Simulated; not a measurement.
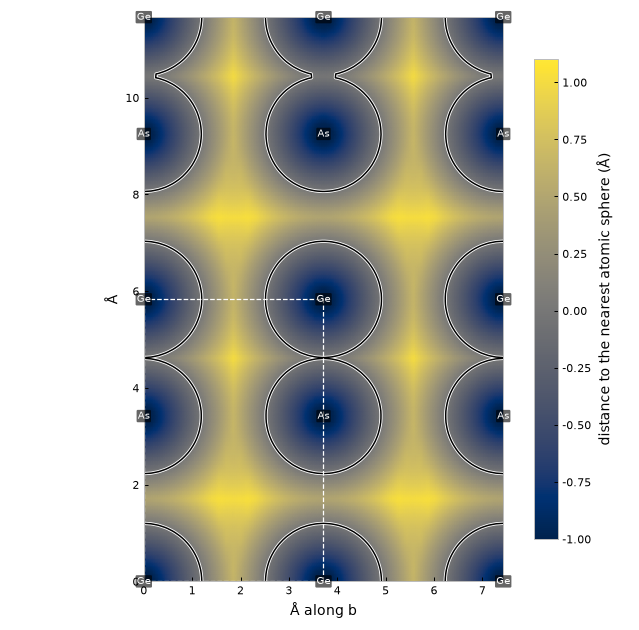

Map of the distance to the nearest atomic sphere in GeAs (I4mm), computed on the section x = 0.000 (parallel to b and c; the dashed line is one cell). The black line marks the spheres' surfaces; positive values are empty space; unlabelled circles belong to atoms above or below the section.

Hard-sphere model; covalent radii (Cordero): Ge 1.20 Å, As 1.19 Å.

Origin of the cell: a calculation's input that goes back to an entry of the Crystallography Open Database (an earlier step may have relaxed or displaced it).

```cif
data_structure
_symmetry_space_group_name_H-M 'I4mm'
_symmetry_Int_Tables_number 107
_cell_length_a 3.7150
_cell_length_b 3.7150
_cell_length_c 5.8320
_cell_angle_alpha 90.000
_cell_angle_beta 90.000
_cell_angle_gamma 90.000
_cell_volume 80.49
loop_
_atom_site_label
_atom_site_type_symbol
_atom_site_symmetry_multiplicity
_atom_site_Wyckoff_symbol
_atom_site_fract_x
_atom_site_fract_y
_atom_site_fract_z
_atom_site_occupancy
Ge1 Ge 2 a 0.00000 0.00000 0.00000 1
As1 As 2 a 0.50000 0.50000 0.08600 1
```

Where is the largest hole in this section, and how large is it?

Answer. At 0.000, 0.398, 0.291 (fractional), where the distance reaches 1.05 Å; it is enclosed by 3 Ge + 3 As. It is the largest hole of the crystal.

How much of the crystal lies outside the spheres?

Answer. About 64 % of the cell's volume, and 58 % of this section's area.

What can pass through?

Answer. The largest sphere that fits anywhere has a diameter of 2.11 Å; the largest that can travel through the crystal, about 1.6 Å.

The PBE single point behind this (16 atoms in its input) was stopped at its time limit after 60 s of wall time on 4 threads (processor not recorded). The command was `dft run input.yaml --threads 4 --pin off --max-ram 5120MiB --backend cpu --events-out ev --progress --plain --runs-dir out`. The program was a development build.
